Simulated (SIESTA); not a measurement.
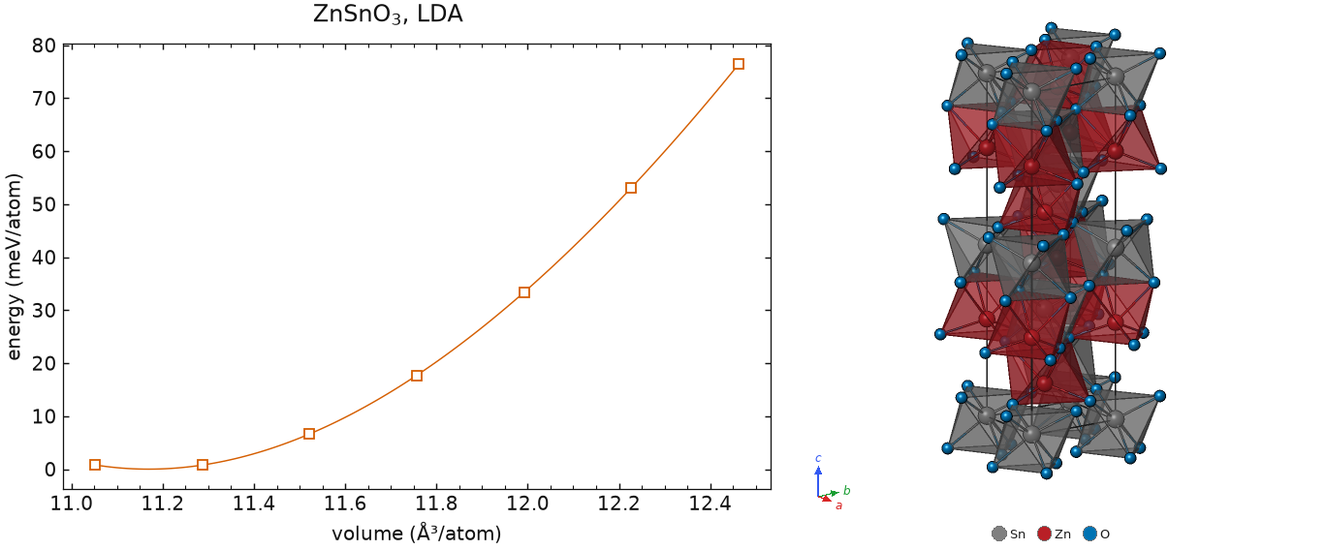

The picture above shows the energy against volume for ZnSnO₃, space group R3c (No. 161). The conventional cell is drawn beside the plot.

Starting cell:
```xyz
10
Lattice="2.6754 1.5447 4.7415 -2.6754 1.5447 4.7415 0.0000 -3.0893 4.7415" Properties=species:S:1:pos:R:3 pbc="T T T"
Sn    0.0000    0.0000    7.1385
Sn    0.0000    0.0000    0.0262
Zn    0.0000    0.0000   11.1530
Zn    0.0000    0.0000    4.0408
O     0.7643   -1.4300    5.7499
O     0.8562    1.3769    5.7499
O    -1.6205    0.0531    5.7499
O    -1.0549   -1.4916    8.1207
O    -0.7643    1.6594    8.1207
O     1.8192   -0.1678    8.1207
```

Calculation (SIESTA 5.4.2): DFT in numerical atomic orbitals with pseudopotentials, no spin polarisation; energies at scaled volumes of the given cell, shape and fractions fixed, counted from the fit's minimum, third-order Birch-Murnaghan fit. Level: LDA.

```json
{"setting": "k mesh", "value": "4×4×4"}
{"setting": "occupations", "value": "Fermi–Dirac"}
{"setting": "smearing width", "value": "0.05 eV"}
{"setting": "potentials", "value": "PseudoDojo 0.4 standard, converted to PSML, two zetas on semicore shells"}
{"setting": "program settings", "value": "basis DZP, mesh cutoff 800 Ry"}
```

From this curve and the settings, what does the calculation give for the pressure at the same points?

The pressure falls from 2.21 GPa at volume 11.05 Å³/atom to −16.98 GPa at 12.46 Å³/atom, and changes sign near 11.17 Å³/atom.

```json
{"volume (Å³/atom)": "11.05", "pressure (GPa)": "2.21"}
{"volume (Å³/atom)": "11.29", "pressure (GPa)": "-2.06"}
{"volume (Å³/atom)": "11.52", "pressure (GPa)": "-5.84"}
{"volume (Å³/atom)": "11.76", "pressure (GPa)": "-9.17"}
{"volume (Å³/atom)": "11.99", "pressure (GPa)": "-12.11"}
{"volume (Å³/atom)": "12.23", "pressure (GPa)": "-14.70"}
{"volume (Å³/atom)": "12.46", "pressure (GPa)": "-16.98"}
```

Caveats: mulliken charges of long orbitals; short basis over semicore shells; valence orbitals made in semicore potential; the atomic fractions, and in a volume scan the shape, are frozen while scaling, which makes layered, chain and framework solids too stiff.

Timing: one of the runs behind this, the LDA equation of state (10 atoms in its input), needed 60 min of wall time on one thread of Intel Xeon at 2.5 GHz (Skylake/Cascade Lake). The host was shared with other jobs, which can slow a run.
